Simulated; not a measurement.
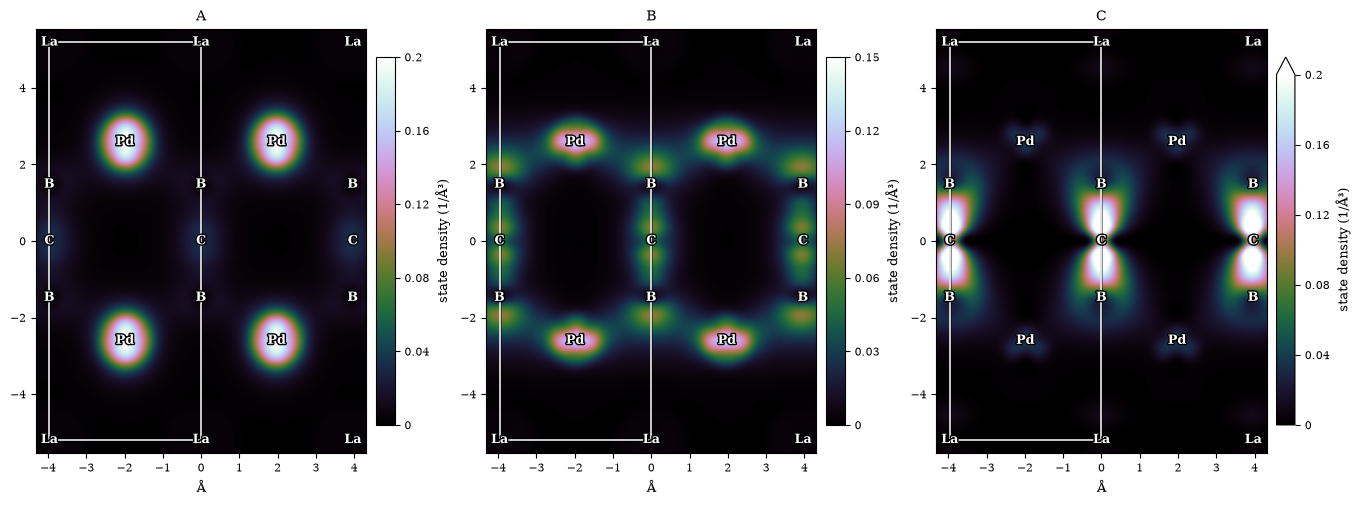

LaB2Pd2C: densities of the states in three energy windows, on the (100) plane of the conventional cell.

Space group I4/mmm. The cell comes from a database of computed structures, not from a measurement.

Level of theory: DFT PBE, scalar-relativistic, plane waves, PAW.

Core electrons are frozen (PAW), so the fields are smoothed inside the atomic spheres.

### Match the panels to the energy ranges (zero at the Fermi level): −9.3 to −8.6 eV, −8.2 to −5.4 eV and −5.4 to −2.7 eV.

Panel A: −5.4 to −2.7 eV, the middle third of the occupied valence band, mainly Pd 4d (70 %) and B 2p (15 %).
Panel B: −8.2 to −5.4 eV, the lower third of the occupied valence band, mainly Pd 4d (45 %) and B 2p (30 %).
Panel C: −9.3 to −8.6 eV, a separate group of bands, mainly B 2s (40 %), C 2p (35 %) and Pd 4d (10 %).
The characters are Löwdin shares on a minimal set of atomic orbitals.

The run took 16 s on 2 threads of Arm Neoverse N1 (shared host), peak memory 0.52 GiB.
